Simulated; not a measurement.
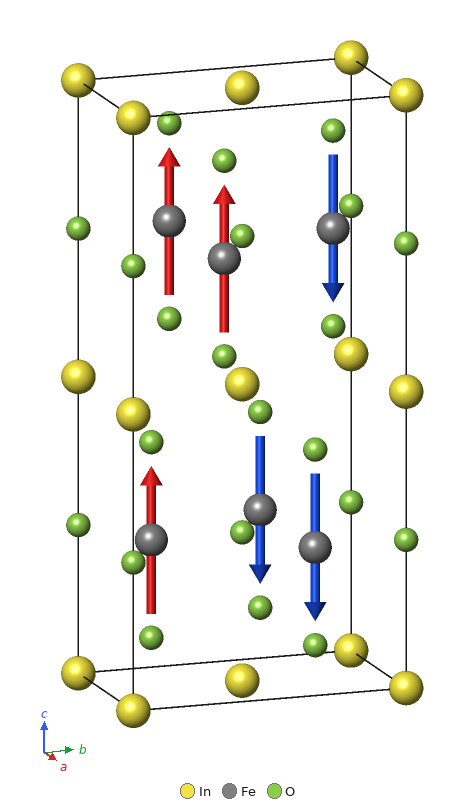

Structure drawing (spheres-only), viewed slightly off an axis. Thin lines show the cell (the run's own, in a reduced setting), with boundary atoms drawn in all their periodic places. Arrows are the site magnetic moments above 0.25 μB (those induced on non-metal atoms are left out); longer means larger, and red and blue are up and down (without spin-orbit coupling the axis itself is arbitrary).

This is a metastable state, 1 meV/atom above the lowest found for InFeO₃. Theory: DFT, PAW plane waves, PBE+U. Numerical settings: 420 eV cutoff, k-points about 0.37 Å⁻¹ apart, Methfessel-Paxton smearing of 0.012 eV, U_eff = 1.42 eV on Fe d, collinear spins.

> What is the magnetic arrangement?

Antiferromagnetic (within this cell). Site moments: 2 Fe +3.5 μB and 2 Fe −3.5 μB. The net spin moment of the whole cell is 0.0 μB.

About the cell: it is a measured structure from the Crystallography Open Database, scaled to 97.5 % of the listed volume, and it is unrelaxed. It was the input of a calculation with the program.

At this level of theory the cell isn't at rest (compressed, at 12 GPa), so its distances can differ from those at equilibrium, the more so the softer the solid, and its magnetic state may change on relaxation.

Run time: the run behind this (20 atoms in its input) took 47 s of wall time on 4 threads (processor not recorded). The program was a development build.
